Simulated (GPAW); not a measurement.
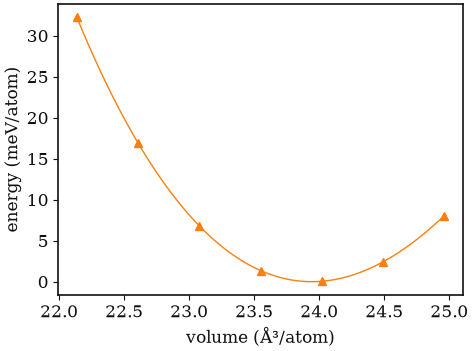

The figure shows the energy against volume.

Computed with GPAW 26.7.0: PAW DFT in plane waves, on a grid or in atomic orbitals, no spin polarisation; energies at scaled volumes of the given cell, shape and fractions fixed, counted from the fit's minimum, third-order Birch-Murnaghan fit. Level: PBEsol.

For which of these solids was it computed?
A. Ge, P6_3/mmc (No. 194)
B. HfS, P-6m2 (No. 187)
C. HgS, P3_221 (No. 154)

Answer. C, HgS: energy from 0.04 meV/atom to 32.25 meV/atom, V0 23.94 Å³/atom, B0 64.8 GPa. The others give: HfS, energy from 0.03 meV/atom to 48.35 meV/atom, V0 16.71 Å³/atom, B0 168 GPa; Ge, energy from 0.14 meV/atom to 22.70 meV/atom, V0 22.93 Å³/atom, B0 67.6 GPa.

For Ge, limits of the calculation: the atomic fractions, and in a volume scan the shape, are frozen while scaling, which makes layered, chain and framework solids too stiff.

For HfS, limits of the calculation: the atomic fractions, and in a volume scan the shape, are frozen while scaling, which makes layered, chain and framework solids too stiff.

For HgS, limits of the calculation: spin-orbit coupling left out, heavy elements; the atomic fractions, and in a volume scan the shape, are frozen while scaling, which makes layered, chain and framework solids too stiff.

Time and hardware: 3 timed runs behind this (PBEsol equation of state; inputs of 2 to 8 atoms) took 63 s to 15 min of wall time each, on one thread of Arm Neoverse N1 or Arm Neoverse V2. The hosts were shared with other jobs.
